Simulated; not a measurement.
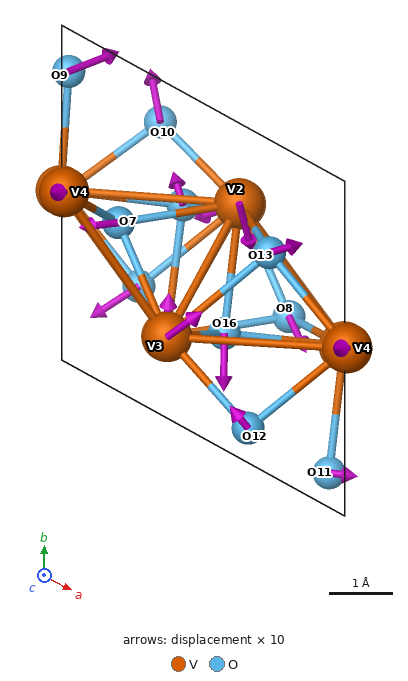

A relaxation of a crystal of V3O5 (set up in Cc) (coarse preliminary run). The starting structure is drawn; purple arrows show the displacements (the part carried along by the change of the cell is left out), 10 times their true length.

A ball-and-stick model of the cell of the calculation, seen along the c axis.

The calculation used DFT PBEsol, scalar-relativistic, plane waves, PAW.

Input file:
```yaml
crystal:
  lattice:
    - [5.1957340003, 0.0, 0.0]
    - [-2.5978191444, 5.0893346995, 0.0]
    - [-0.0001426939, -2.6843763569, 6.5826600274]
  atoms:
    - { symbol: V, position: [0.996897, 0.505586, 0.498681], spin: -1.46 }
    - { symbol: V, position: [0.6272, 0.760447, 0.722329], spin: -0.85 }
    - { symbol: V, position: [0.372942, 0.242711, 0.78163], spin: -1.4 }
    - { symbol: V, position: [0.008703, 0.505609, 0.998683], spin: 1.46 }
    - { symbol: V, position: [0.633241, 0.760441, 0.22233], spin: 0.85 }
    - { symbol: V, position: [0.369746, 0.24266, 0.281616], spin: 1.4 }
    - { symbol: O, position: [0.20075, 0.503866, 0.745413] }
    - { symbol: O, position: [0.803119, 0.503866, 0.24542] }
    - { symbol: O, position: [0.025205, 0.873836, 0.662803] }
    - { symbol: O, position: [0.348615, 0.873813, 0.162809] }
    - { symbol: O, position: [0.94483, 0.103392, 0.334469] }
    - { symbol: O, position: [0.658581, 0.103401, 0.834481] }
    - { symbol: O, position: [0.734245, 0.662661, 0.944469] }
    - { symbol: O, position: [0.428386, 0.662655, 0.444486] }
    - { symbol: O, position: [0.27296, 0.347533, 0.060193] }
    - { symbol: O, position: [0.574578, 0.347523, 0.560189] }
basis:
  ecutwfc: 420
kpoints:
  mp_grid: { grid: [4, 4, 4] }
hamiltonian:
  xc: pbesol
scf:
  occupations: { method: gaussian, width: 0.1 }
output:
  forces: true
  stress: true
  eigenvalues: true
  populations: true
magnetization:
  spin_polarized: true
relax:
  adjacent_minimum: "off"
  f_tol: 0.05
  max_steps: 80
  cell: { stress_tol: 0.5 }
```

Run as
```bash
dft run input.yaml --threads 4 --pin off --max-ram 10240MiB --backend cpu --events-out ev --progress --plain --runs-dir out
```

### What happened in the run?

The largest moves relative to the cell, 0.10 Å, are those of O9 and O10. O10 goes along [−1 3 −1]. Largest moves by element: O 0.10 Å, V 0.10 Å. Cell: a 5.196 → 4.849 Å (−6.7 %), b 5.714 → 5.518 Å (−3.4 %), c 7.109 → 7.065 Å (−0.6 %), α 109.7° → 110.4°, γ 117.0° → 116.1°. Volume −10.1 %. Among the contacts that change: V1–V2 3.054 → 2.802 Å, V1–V6 3.079 → 2.845 Å, V2–V6 3.244 → 3.024 Å, V1–V2 (another image) 3.079 → 2.890 Å. Among the angles between lasting bonds that change: V1–O9–V2 102.0° → 94.4°, V1–O8–V4 119.7° → 125.4°, V3–O15–V5 103.0° → 97.5°. The space group stays Cc (No. 9). The energy falls by 84.0 meV per atom in 6 accepted moves (8 points after the start). The largest force component goes from 0.44 to 0.017 eV/Å. Pressure: −17.52 GPa at the start and 0.01 GPa at the end. The SCF was repeated twice at an unchanged geometry on a basis and grid sized afresh for the cell, which shifted the energy by 2.9 meV per atom at most. The run may lie on a higher electronic state than the lowest, so the end point isn't shown to be the ground-state structure. Cost: 4.2 min on 4 threads of Oxide Virtual Turin-like Processor (Zen 5), with other jobs on the host, peak memory 1.3 GiB.
